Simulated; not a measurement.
# Single-point calculation, with input and output: GeW17Se36 (part 3 of 3)

GeW17Se36 (defect cell, 54 atoms in the cell); DFT PBE, scalar-relativistic, plane waves, PAW, spin-polarised; cutoff 420 eV, 3×3×1 k-mesh, Gaussian smearing of 0.05 eV, collinear spins. The structure derives from a Materials Project entry.

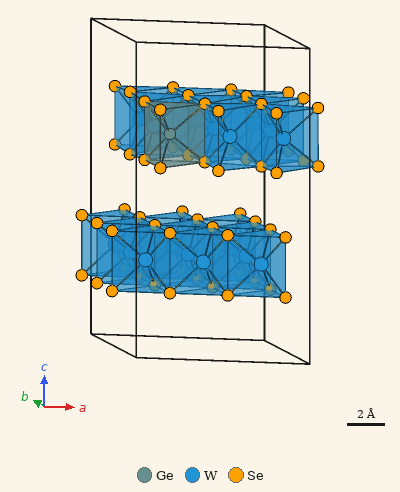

Figure 1. The structure (polyhedral view of the cell of the calculation, with the vacuum cut short, seen slightly off an axis; polyhedra are completed across the faces of the cell). An atom can appear more than once, as a periodic image.

The program's output, continued:
```
  k-point 0 ↑: bands = ["-69.8372", "-69.8143", "-69.8124", "-69.8120", "-69.8071", "-69.8068", "-69.8048", "-69.7767", "-69.7516", "-69.7451", ... 289 levels left out ..., "-1.1513", "-1.1472", "-1.1306", "-1.0544", "-1.0544", "-1.0526", "-0.9954", "-0.9949", "-0.9858", "-0.9854", "-0.9526", "-0.9526", "-0.5930", "-0.5920", "-0.4097", "-0.3809", "-0.3047", "-0.3042", "-0.2071", "-0.2070", "-0.1999", "-0.1613", "-0.1607", "-0.1562", "-0.0990", "-0.0945", "-0.0944", "-0.0885", "-0.0883",
      "-0.0575", "-0.0574", "-0.0554", "-0.0216", "-0.0213", "-0.0201", "-0.0111", "-0.0109", "0.2198", "0.2220", "0.2979", "0.5038", "0.5090", "0.5472", "0.5502", "0.7089", "0.8673", "0.9893", "0.9894", "1.3558", "1.5258", "1.5264", "1.6140", "1.6144", "1.6144", "1.6149", "1.6155", "1.6155", "1.6827", "1.7610", "1.7655", "1.8533", "1.9070", "1.9137", "1.9155", "1.9155", "1.9868", "1.9876", "2.0224", "2.1446",
      "2.1482", "2.1488", "2.1933", "2.1942", "2.3041", "2.3043", "2.3116", "2.3373", "2.3585", "2.3590", "2.4488", "2.4904", "2.5709", "2.5746", "2.7142", "2.7179", "2.8415", "2.8524", "2.8533", "3.0062", "3.0063", "3.0072", "3.0079", "3.0080", "3.0080", "3.0203", "3.0203", "3.0276", "3.0281", "3.0415", "3.0455", "3.0461", "3.0462", "3.0602", "3.0607", "3.1534", "3.4013", "3.4182", "3.4201", "3.6323",
      "4.0117", "4.0899", "4.0964", "4.2464", "4.2464", "4.6580", "4.6606", "5.2173", "5.5327", "5.8073", "5.8073", "6.0904", "6.0981", "6.1026", "6.2567", "6.2711", "6.2715", "6.3292", "6.4031", "6.4037", "6.4470", "6.4545", "6.4549", "6.4943", "6.4955", "6.4956", "6.4969", "6.4979", "6.4980", "6.5298", "6.5306", "6.6401", "6.9037", "6.9042", "6.9542", "6.9866", "6.9879", "7.1168", "7.1194", "7.1333",
      "7.1492", "7.1497", "7.1515", "7.1521", "7.2440", "7.2441", "7.2744", "7.3125", "7.3125", "7.4613", "7.4614", "7.5293", "7.5501", "7.5502", "7.5989", "7.6460", "7.6496", "7.6805", "7.6863", "8.0566", "8.0572", "8.2837", "8.2847", "8.3540", "8.3614", "8.4018", "8.4018", "8.4087", "8.4088", "8.4218", "8.4314", "8.5389", "8.5551", "8.5675", "8.7792", "8.9295", "8.9311", "9.0521", "9.0543", "9.2223",
      "9.5343", "9.6636", "9.8321", "9.9862", "9.9868", "10.0128", "10.0262", "10.0274", "10.0587", "10.0680", "10.0683"]
  k-point 1 ↑: bands = ["-69.8372", "-69.8141", "-69.8126", "-69.8123", "-69.8070", "-69.8063", "-69.8052", "-69.7767", "-69.7505", "-69.7478", ... 289 levels left out ..., "-1.3361", "-1.3354", "-1.1786", "-1.0159", "-0.9677", "-0.8677", "-0.8662", "-0.8535", "-0.8346", "-0.8149", "-0.8139", "-0.7491", "-0.7038", "-0.6699", "-0.5149", "-0.4971", "-0.4685", "-0.4555", "-0.3284", "-0.2760", "-0.2414", "-0.2243", "-0.1140", "-0.0658", "0.0050", "0.0771", "0.0966", "0.1010", "0.1439",
      "0.2273", "0.2458", "0.2791", "0.2811", "0.3370", "0.3984", "0.4125", "0.4596", "0.4749", "0.6942", "0.7641", "0.7875", "0.8254", "0.8681", "0.9349", "0.9455", "0.9517", "0.9832", "0.9839", "1.0731", "1.1224", "1.1368", "1.2158", "1.2632", "1.3015", "1.3026", "1.3231", "1.3883", "1.4546", "1.4714", "1.5954", "1.6841", "1.8295", "1.9247", "1.9369", "1.9817", "2.0091", "2.0263", "2.0869", "2.1131",
      "2.1176", "2.1281", "2.1396", "2.1582", "2.1894", "2.1982", "2.2808", "2.3389", "2.3395", "2.3651", "2.3654", "2.3836", "2.4850", "2.4906", "2.5267", "2.5769", "2.6004", "2.7289", "2.7620", "2.7717", "2.7845", "2.7964", "2.8233", "2.8633", "2.8693", "3.0843", "3.1304", "3.1896", "3.2360", "3.2575", "3.2784", "3.4064", "3.4075", "3.4453", "3.4697", "3.5002", "3.5565", "3.5608", "3.5646", "3.6308",
      "3.8643", "3.9186", "3.9190", "3.9367", "4.0092", "4.4758", "4.5467", "5.2339", "5.7310", "5.8128", "5.9647", "5.9920", "6.0808", "6.1604", "6.2249", "6.2273", "6.2483", "6.2692", "6.3218", "6.3366", "6.4087", "6.4204", "6.5766", "6.5929", "6.6058", "6.6236", "6.6504", "6.6722", "6.6892", "6.7003", "6.7524", "6.7880", "6.8029", "6.8065", "6.8201", "6.8219", "6.8479", "6.8710", "6.8730", "6.9429",
      "6.9878", "6.9961", "7.0391", "7.0895", "7.0931", "7.1234", "7.2210", "7.2404", "7.2522", "7.2721", "7.2814", "7.3455", "7.3669", "7.4297", "7.4504", "7.5431", "7.5441", "7.7117", "7.8421", "7.8899", "7.9967", "8.0339", "8.1178", "8.2436", "8.2919", "8.3851", "8.3961", "8.4306", "8.4725", "8.4825", "8.5310", "8.5872", "8.6258", "8.6605", "8.7221", "8.8568", "8.8799", "8.8941", "8.9876", "9.1700",
      "9.2695", "9.6088", "9.6116", "9.6613", "9.7040", "9.8008", "9.8099", "9.8423", "9.8778", "9.9173", "9.9474"]
  k-point 2 ↑: bands = ["-69.8372", "-69.8141", "-69.8127", "-69.8121", "-69.8070", "-69.8063", "-69.8052", "-69.7767", "-69.7505", "-69.7478", ... 289 levels left out ..., "-1.3362", "-1.3354", "-1.1784", "-1.0158", "-0.9670", "-0.8676", "-0.8662", "-0.8531", "-0.8347", "-0.8146", "-0.8139", "-0.7491", "-0.7038", "-0.6706", "-0.5155", "-0.4971", "-0.4685", "-0.4554", "-0.3282", "-0.2759", "-0.2414", "-0.2244", "-0.1119", "-0.0670", "0.0051", "0.0770", "0.0964", "0.1020", "0.1442",
      "0.2263", "0.2458", "0.2791", "0.2798", "0.3370", "0.3984", "0.4149", "0.4599", "0.4751", "0.6930", "0.7636", "0.7865", "0.8252", "0.8678", "0.9348", "0.9455", "0.9516", "0.9832", "0.9839", "1.0726", "1.1224", "1.1367", "1.2162", "1.2633", "1.3016", "1.3029", "1.3231", "1.3883", "1.4548", "1.4716", "1.5957", "1.6840", "1.8290", "1.9261", "1.9370", "1.9804", "2.0105", "2.0276", "2.0869", "2.1131",
      "2.1175", "2.1281", "2.1396", "2.1585", "2.1893", "2.1982", "2.2811", "2.3390", "2.3395", "2.3651", "2.3654", "2.3829", "2.4841", "2.4893", "2.5267", "2.5776", "2.5999", "2.7289", "2.7616", "2.7723", "2.7848", "2.7963", "2.8219", "2.8623", "2.8710", "3.0846", "3.1295", "3.1896", "3.2364", "3.2566", "3.2782", "3.4064", "3.4075", "3.4447", "3.4697", "3.5013", "3.5567", "3.5608", "3.5648", "3.6379",
      "3.8651", "3.9185", "3.9190", "3.9371", "4.0038", "4.4757", "4.5475", "5.2339", "5.7299", "5.8139", "5.9644", "5.9922", "6.0806", "6.1604", "6.2248", "6.2272", "6.2484", "6.2689", "6.3217", "6.3357", "6.4094", "6.4196", "6.5766", "6.5935", "6.6053", "6.6236", "6.6504", "6.6721", "6.6892", "6.7003", "6.7526", "6.7875", "6.8028", "6.8065", "6.8199", "6.8221", "6.8479", "6.8708", "6.8726", "6.9424",
      "6.9881", "6.9963", "7.0391", "7.0893", "7.0929", "7.1237", "7.2205", "7.2406", "7.2522", "7.2722", "7.2815", "7.3454", "7.3674", "7.4299", "7.4504", "7.5429", "7.5442", "7.7122", "7.8421", "7.8896", "7.9969", "8.0352", "8.1170", "8.2440", "8.2911", "8.3851", "8.3904", "8.4294", "8.4725", "8.4819", "8.5307", "8.5873", "8.6282", "8.6600", "8.7255", "8.8566", "8.8797", "8.8946", "8.9875", "9.1701",
      "9.2693", "9.6077", "9.6116", "9.6610", "9.7027", "9.8008", "9.8100", "9.8424", "9.8780", "9.9171", "9.9473"]
  k-point 4 ↓: bands = ["-69.8098", "-69.7829", "-69.7504", "-69.7478", "-69.7457", "-69.7457", "-69.7433", "-69.7432", "-69.7427", "-69.7417", ... 289 levels left out ..., "-1.3357", "-1.3338", "-1.1526", "-0.9846", "-0.9410", "-0.8650", "-0.8643", "-0.8269", "-0.8111", "-0.7947", "-0.7895", "-0.7438", "-0.7031", "-0.6387", "-0.4915", "-0.4678", "-0.4657", "-0.4445", "-0.3085", "-0.2546", "-0.2394", "-0.1966", "-0.0704", "-0.0289", "0.0328", "0.0852", "0.1083", "0.1302", "0.1795",
      "0.2377", "0.2500", "0.2794", "0.3111", "0.3556", "0.4118", "0.4436", "0.4718", "0.4932", "0.7150", "0.7970", "0.8193", "0.8438", "0.9042", "0.9482", "0.9494", "0.9620", "0.9863", "0.9897", "1.0990", "1.1236", "1.1501", "1.2381", "1.2748", "1.3108", "1.3212", "1.3341", "1.3885", "1.4793", "1.5247", "1.6137", "1.7014", "1.8463", "1.9819", "1.9968", "2.0000", "2.0364", "2.0867", "2.0913", "2.1152",
      "2.1182", "2.1296", "2.1398", "2.1740", "2.1902", "2.2068", "2.3098", "2.3406", "2.3451", "2.3654", "2.3657", "2.4385", "2.5031", "2.5269", "2.5288", "2.5892", "2.6335", "2.7291", "2.7712", "2.7924", "2.8018", "2.8360", "2.8799", "2.8856", "2.9005", "3.0897", "3.1682", "3.1908", "3.2753", "3.2959", "3.3227", "3.4071", "3.4080", "3.4636", "3.5064", "3.5549", "3.5617", "3.5657", "3.6031", "3.6659",
      "3.9047", "3.9193", "3.9204", "4.0345", "4.0842", "4.7078", "4.7679", "5.3129", "5.8879", "5.8946", "6.0349", "6.0358", "6.1693", "6.1932", "6.2299", "6.2327", "6.2933", "6.3008", "6.3462", "6.4208", "6.4666", "6.5468", "6.5770", "6.6247", "6.6431", "6.6605", "6.6851", "6.6897", "6.7024", "6.7152", "6.7986", "6.8088", "6.8101", "6.8148", "6.8403", "6.8584", "6.8749", "6.9165", "6.9192", "6.9652",
      "7.0169", "7.0612", "7.0696", "7.0917", "7.1341", "7.1516", "7.2490", "7.2500", "7.2614", "7.3002", "7.3335", "7.3929", "7.3972", "7.4460", "7.4709", "7.5526", "7.5557", "7.7426", "7.8842", "7.9086", "7.9993", "8.0636", "8.1478", "8.2781", "8.3206", "8.3907", "8.4246", "8.4547", "8.4952", "8.4976", "8.5508", "8.6052", "8.6594", "8.6818", "8.7745", "8.8635", "8.8962", "8.9157", "8.9966", "9.1838",
      "9.3038", "9.6254", "9.6537", "9.6872", "9.7218", "9.8060", "9.8182", "9.8571", "9.8968", "9.9293", "9.9556"]
--- Löwdin populations: 54 sites ---
  site symbol       q [e]    m [muB]
     0     Ge     13.7406     0.0106
     1      W     13.5659     0.2240
     2      W     13.5657     0.2256
     3      W     13.5655     0.2249
     4      W     13.5656     0.2241
     5      W     13.5969     0.0735
     6      W     13.5658     0.2242
     7      W     13.6259    -0.0140
     8      W     13.5658     0.2249
     9      W     13.5970     0.0003
    10      W     13.5974     0.0003
    11      W     13.5970     0.0003
    12      W     13.5970     0.0003
    13      W     13.5971     0.0002
    14      W     13.5971     0.0002
    15      W     13.5974     0.0003
    16      W     13.5974     0.0003
    17      W     13.5971     0.0002
    18     Se     16.1325     0.0135
    19     Se     16.0694     0.0071
    20     Se     16.1309     0.0135
    21     Se     16.1326     0.0135
    22     Se     16.0993     0.0205
    23     Se     16.0997     0.0206
    24     Se     16.0691     0.0070
    25     Se     16.0695     0.0070
    26     Se     16.0995     0.0205
    27     Se     16.0943     0.0001
    28     Se     16.0982     0.0001
    29     Se     16.0983     0.0001
    30     Se     16.0982     0.0001
    31     Se     16.0982     0.0001
    32     Se     16.1004     0.0000
    33     Se     16.0983     0.0001
    34     Se     16.1005     0.0001
    35     Se     16.0983     0.0001
    36     Se     16.1352     0.0153
    37     Se     16.0706     0.0069
    38     Se     16.1337     0.0154
    39     Se     16.1353     0.0154
    40     Se     16.1004     0.0205
    41     Se     16.1007     0.0207
    42     Se     16.0704     0.0069
    43     Se     16.0707     0.0068
    44     Se     16.1006     0.0206
    45     Se     16.0971     0.0000
    46     Se     16.0970     0.0000
    47     Se     16.0970     0.0000
    48     Se     16.0970     0.0000
    49     Se     16.0970     0.0000
    50     Se     16.0971    -0.0000
    51     Se     16.0970     0.0000
    52     Se     16.0972     0.0000
    53     Se     16.0970     0.0000
  spilling = 0.004456 (of n_electrons = 828.000000)
--- Bader charges: 54 sites ---
  site symbol  charge [e]  shift [e]    m [muB]
     0     Ge      0.8764     0.0022     0.0289
     1      W      1.1087     0.0023     0.2013
     2      W      1.1083     0.0023     0.2027
     3      W      1.1083     0.0023     0.2020
     4      W      1.1094     0.0023     0.2013
     5      W      1.0866     0.0021     0.0657
     6      W      1.1080     0.0023     0.2014
     7      W      1.0142     0.0020    -0.0084
     8      W      1.1088     0.0023     0.2021
     9      W      1.0911     0.0022     0.0003
    10      W      1.0908     0.0022     0.0002
    11      W      1.0912     0.0022     0.0003
    12      W      1.0911     0.0022     0.0003
    13      W      1.0910     0.0022     0.0001
    14      W      1.0910     0.0022     0.0001
    15      W      1.0908     0.0022     0.0002
    16      W      1.0908     0.0022     0.0002
    17      W      1.0911     0.0022     0.0001
    18     Se     -0.5319     0.0011     0.0234
    19     Se     -0.5246     0.0012     0.0116
    20     Se     -0.5316     0.0011     0.0235
    21     Se     -0.5319     0.0011     0.0234
    22     Se     -0.5500     0.0010     0.0344
    23     Se     -0.5500     0.0010     0.0346
    24     Se     -0.5242     0.0012     0.0115
    25     Se     -0.5247     0.0012     0.0115
    26     Se     -0.5501     0.0010     0.0345
    27     Se     -0.5414     0.0011     0.0001
    28     Se     -0.5452     0.0011     0.0003
    29     Se     -0.5453     0.0011     0.0003
    30     Se     -0.5452     0.0011     0.0003
    31     Se     -0.5452     0.0011     0.0003
    32     Se     -0.5469     0.0011     0.0004
    33     Se     -0.5452     0.0011     0.0003
    34     Se     -0.5472     0.0011     0.0003
    35     Se     -0.5453     0.0011     0.0003
    36     Se     -0.5300     0.0011     0.0252
    37     Se     -0.5242     0.0012     0.0113
    38     Se     -0.5298     0.0011     0.0253
    39     Se     -0.5301     0.0011     0.0252
    40     Se     -0.5493     0.0010     0.0342
    41     Se     -0.5493     0.0010     0.0344
    42     Se     -0.5240     0.0012     0.0112
    43     Se     -0.5244     0.0012     0.0112
    44     Se     -0.5494     0.0010     0.0342
    45     Se     -0.5458     0.0011     0.0001
    46     Se     -0.5457     0.0011     0.0001
    47     Se     -0.5457     0.0011     0.0001
    48     Se     -0.5457     0.0011     0.0001
    49     Se     -0.5457     0.0011     0.0001
    50     Se     -0.5457     0.0011     0.0000
    51     Se     -0.5457     0.0011     0.0001
    52     Se     -0.5457     0.0011     0.0001
    53     Se     -0.5457     0.0011     0.0001
  estimated error of the sums over rays = 8.4e-4 e
```

Summary:

| quantity | value |
| --- | --- |
| outcome | converged |
| electrons treated | 828 |
| free energy | −377750.0288 eV |
| Fermi energy | 4.649 eV |
| gap on the k-point mesh | none (metallic) |
| net moment of the cell | 1.72 μB |
| integrated absolute moment | 1.85 μB |
| largest force (length of the vector) | 0.058 eV/Å |
| hardware | 8 threads of Intel Xeon (Granite Rapids), 32 GiB of memory available, shared host |
| wall time | 7.5 min (CPU time 58 min) |
| peak memory | 12 GiB |

Spin–orbit coupling is left out, which matters for W.
